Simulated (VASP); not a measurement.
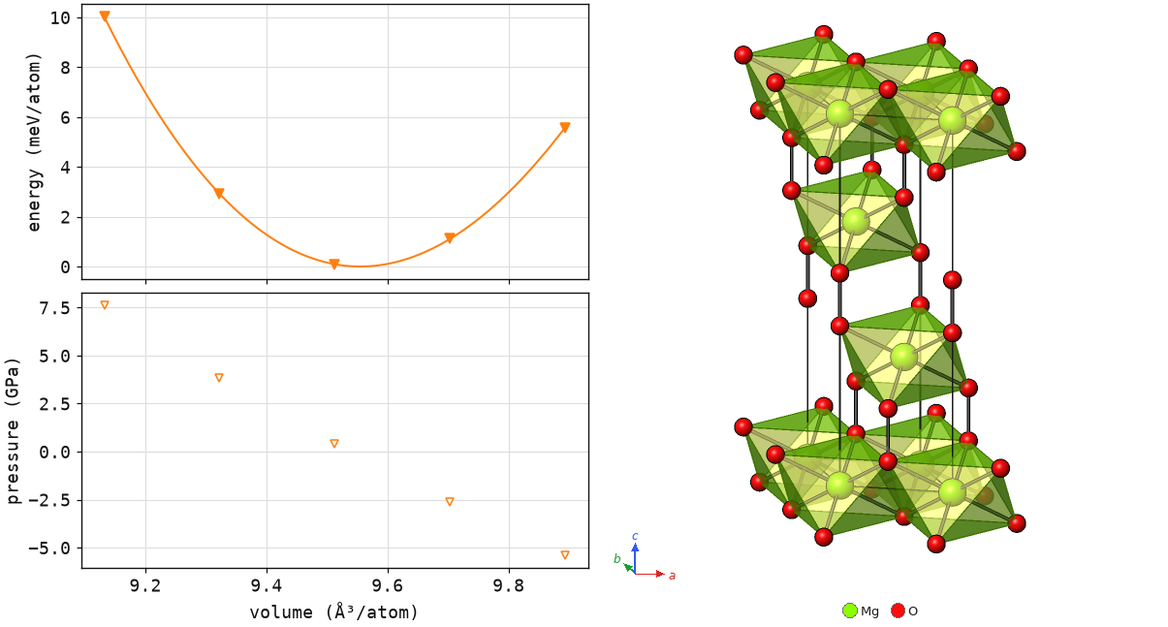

How it was computed, with VASP 6.6.1: plane-wave DFT, no spin polarisation; energies at scaled volumes of the given cell, shape and fractions fixed, counted from the fit's minimum, third-order Birch-Murnaghan fit. Level: LDA.

| setting | value |
| --- | --- |
| k mesh | 8×8×8 |
| occupations | Gaussian |
| smearing width | 0.02 eV |
| potentials | VASP PAW LDA potentials, recommended |
| wave cutoff | 520 eV |

Starting cell:
```cif
data_structure
_symmetry_space_group_name_H-M 'P 1'
_symmetry_Int_Tables_number 1
_cell_length_a 3.8645
_cell_length_b 3.8645
_cell_length_c 3.8645
_cell_angle_alpha 47.325
_cell_angle_beta 47.325
_cell_angle_gamma 47.325
_cell_volume 28.54
loop_
_atom_site_label
_atom_site_type_symbol
_atom_site_fract_x
_atom_site_fract_y
_atom_site_fract_z
_atom_site_occupancy
Mg1 Mg 0.00000 0.00000 0.00000 1
O1 O 0.57103 0.57103 0.57103 1
O2 O 0.42897 0.42897 0.42897 1
```

Figure. Energy and pressure against volume for MgO₂, space group R-3m (No. 166). The conventional cell is drawn beside the plot.

A third-order Birch–Murnaghan fit gives V0 = 9.55 Å³/atom, B0 = 159 GPa and B′ = 4.2. The energy is 10.02 meV/atom at volume 9.1321 Å³/atom and 5.58 meV/atom at 9.8931 Å³/atom; the lowest computed point is at volume 9.5126 Å³/atom (0.09 meV/atom). The pressure falls from 7.60 GPa at volume 9.1321 Å³/atom to −5.40 GPa at 9.8931 Å³/atom, and changes sign near 9.54 Å³/atom.

Caveats: the atomic fractions, and in a volume scan the shape, are frozen while scaling, which makes layered, chain and framework solids too stiff.

Input file:
```
SYSTEM = MgO2
ALGO = Normal ; EDIFF = 1E-7
ENCUT = 520 ; GGA = CA
ISIF = 2 ; ISMEAR = 0
LASPH = .True. ; LCHARG = .False.
LREAL = .False. ; LWAVE = .False.
NELM = 60 ; PREC = Accurate
SIGMA = 0.02
```

Command:
```bash
cat potpaw_LDA.64/Mg/POTCAR potpaw_LDA.64/O/POTCAR > POTCAR
mpirun -np 1 vasp_std > vasp.out
```

Run times: 6 timed runs behind this (LDA equation of state; inputs of 3 atoms) took 28 s to 3 min of wall time each (median 39 s), on one MPI rank of Intel Xeon Platinum 8375C (Ice Lake). The hosts were shared with other jobs.
